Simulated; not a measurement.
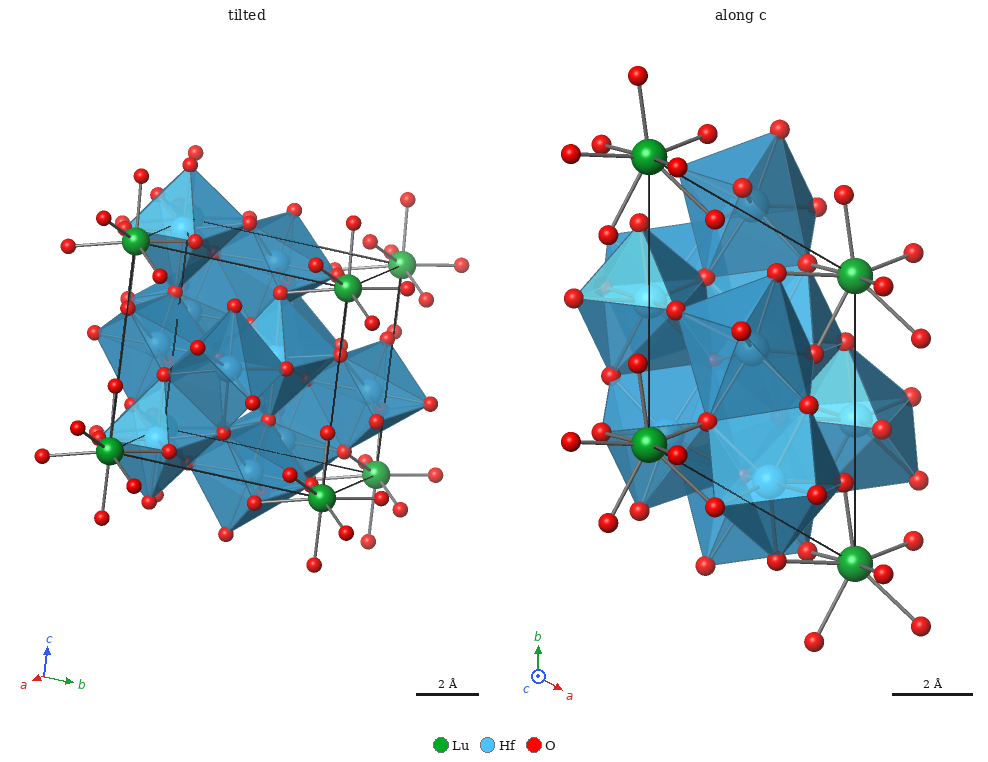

The crystal in a polyhedral representation, seen slightly off an axis and along the c axis. The wireframe shows the simulation cell. Some atoms of the next cells are drawn as well. Cell: a = 6.691 Å, b = 7.264 Å, c = 7.264 Å, α = 90.91°, β = 116.23°, γ = 116.23°.

It has the composition LuHf7O16. Space group: P1, with no symmetry beyond the lattice. Content of the cell: 1 Lu, 7 Hf, 16 O (Z = 1). Lu is surrounded by seven O at about 2.1 to 2.3 Å. Hf bonds to seven O at about 2.0 to 2.2 Å. Not all metal-metal contacts are counted. The bonds build a three-dimensional framework.

The cell started as a structure listed in the Materials Project, repeated into a supercell with a point defect put in. The atoms were relaxed in a fixed cell with DFT PBEsol, scalar-relativistic, plane waves, PAW.

Time and hardware: the PBEsol relaxation behind this (24 atoms in its input) needed 1.7 min (wall time) on 8 threads of Arm Neoverse V2, with a peak memory of 2.1 GiB. The host was shared with other jobs. The program was a development build.
